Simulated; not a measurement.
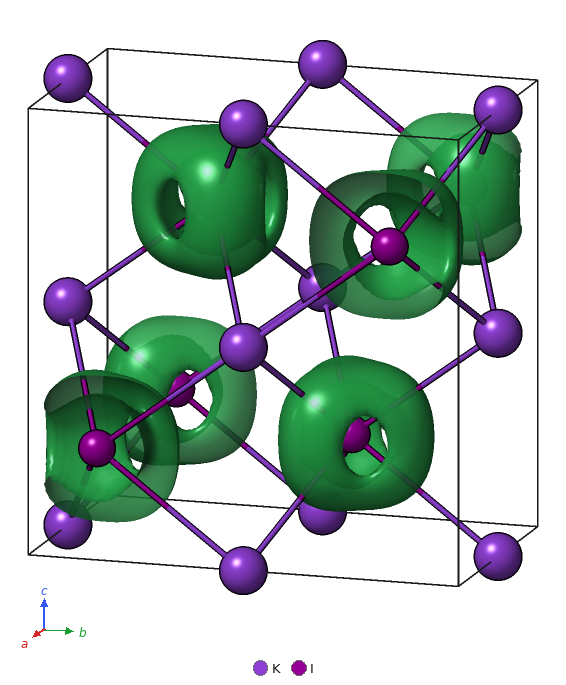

*KI. Density of the crystal less the sum of free-atom densities: green surfaces at +0.015, none at −0.015 e/Å³, in the conventional cell seen slightly off an axis (the regions close to the nuclei are left out). Cores are masked to 1.0 Å (K) and 0.9 Å (I).*

Space group Cmcm. The cell comes from a database of computed structures, not from a measurement.

All numbers below come from DFT PBE, scalar-relativistic, plane waves, PAW.

The plotted fields are those of the smooth pseudo-waves, so they aren't physical inside the PAW spheres.

### Read the map: where is density gained and where lost?

I–K (3.59 Å): Δρ is +0.009 e/Å³ at the midpoint, so little or no bond charge builds up halfway.
Over the whole cell, outside the masked cores, the largest gain, 0.03 e/Å³, lies 1.2 Å from an iodine nucleus, and the largest loss, 0.011 e/Å³, lies 1.5 Å from a potassium nucleus.
In all about 0.17 e an atom is rearranged against the free atoms.
Bader charges: K +0.82 and I −0.82 e.

Cost of the run: 67 s on 1 thread of Arm Neoverse N1, on a shared host, peak memory 0.55 GiB.
